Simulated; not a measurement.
System: Al.

```
Al
1.0
     1.99133   -1.99133    0.00000
     1.99133    1.99133    0.00000
     0.00000    0.00000    4.18179
Al
2
Direct
  0.00000 0.00000 0.00000
  0.50000 0.50000 0.50000
```

Space group I4/mmm; computed without spin polarisation.

These are results of DFT PBE, scalar-relativistic, plane waves, PAW, not measurements.

Q: Predict the valence pseudo-density and electron localisation function between the atoms.

A: Al–Al (2.82 Å): ρ at the midpoint is about 0.21 e/Å³; the ELF peaks at about 0.65 between the atoms.
Al–Al (2.89 Å): ρ at the midpoint is about 0.2 e/Å³; the ELF peaks at about 0.60 between the atoms.

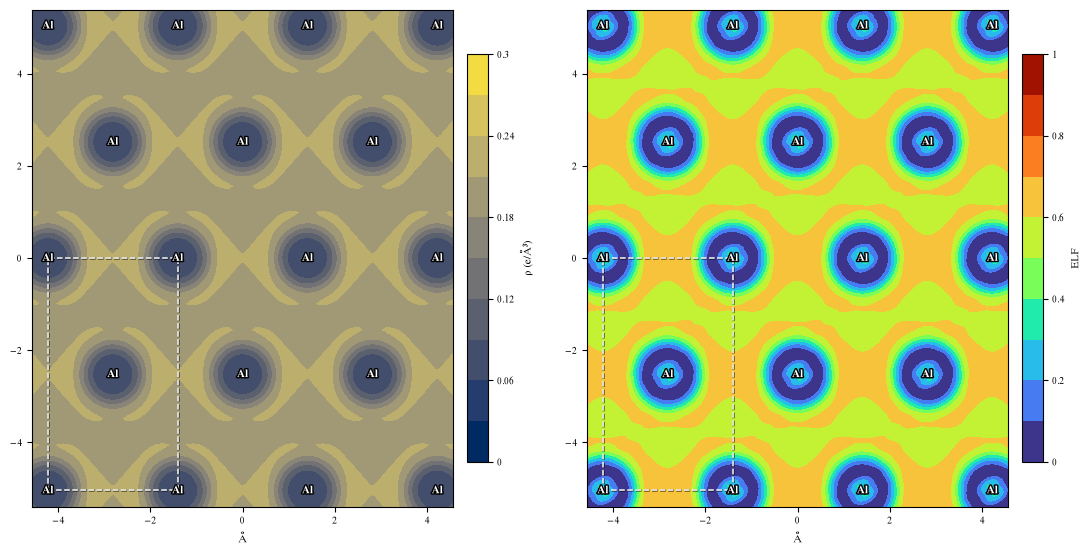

Computed valence pseudo-density and electron localisation function on the (101̄) plane of the conventional cell, in this order. 

Cost: a run of the PBE single point behind this took 4.6 s on one thread of Intel Xeon Platinum 8488C (Sapphire Rapids), with a peak memory of 0.44 GiB. The host was shared, and the program was a development build.
